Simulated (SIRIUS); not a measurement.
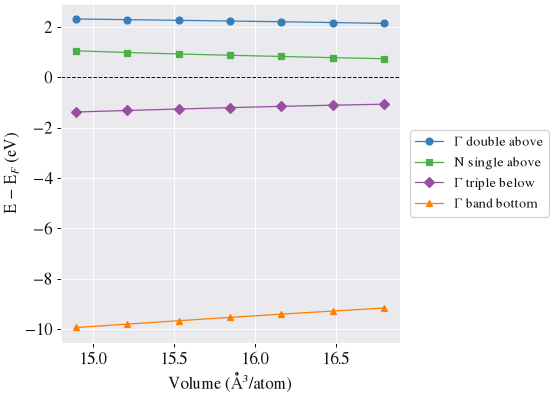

Levels at named k points against volume, from the Fermi level of each run. Each is named by its point, its degeneracy (spin aside) and its side of the Fermi level at the middle volume, where it is the nearest level on that side; the band bottom is the lowest valence level above the core-like shells.

System: bcc W, space group Im-3m, 1 atom in the primitive cell. The cell is scaled at fixed shape and fractional positions; at the middle volume, cubic a = 3.165 Å. Computed with SIRIUS: LDA, all-electron FP-LAPW, no spin polarisation, no spin-orbit coupling, 12×12×12 k mesh, Fermi-Dirac smearing of 0.05 eV.

Q: How does each level move against the Fermi level from 14.90 Å³/atom to 16.80 Å³/atom?

A: Γ double above goes from +2.31 to +2.14 eV, N single above goes from +1.05 to +0.73 eV, Γ triple below goes from −1.38 to −1.07 eV and Γ band bottom goes from −9.94 to −9.17 eV.

Q: How does the occupied bandwidth scale with volume?

A: The Fermi level lies 9.94 eV above the band bottom at the smallest volume and 9.17 eV at the largest, a power law of about V^−0.68.

Q: Does any of these levels cross the Fermi level?

A: No: each stays on its side over the whole range; the nearest approach is 0.73 eV.

```
       volume  Γ double above (eV)  N single above (eV)  Γ triple below (eV)  Γ band bottom (eV)
14.90 Å³/atom                 2.31                 1.05                −1.38               −9.94
15.21 Å³/atom                 2.29                 0.98                −1.32               −9.81
15.53 Å³/atom                 2.26                 0.92                −1.26               −9.67
15.85 Å³/atom                 2.23                 0.87                −1.21               −9.54
16.16 Å³/atom                 2.20                 0.82                −1.16               −9.41
16.48 Å³/atom                 2.17                 0.78                −1.11               −9.29
16.80 Å³/atom                 2.14                 0.73                −1.07               −9.17
```

Spin-orbit coupling is left out, which matters for W. The Fermi level is that of this mesh and smearing.

Time and hardware: 7 timed runs behind this (LDA equation of state) took 42 to 44 s of wall time each (median 43 s), on one thread of Arm Neoverse V1. The hosts were shared with other jobs.
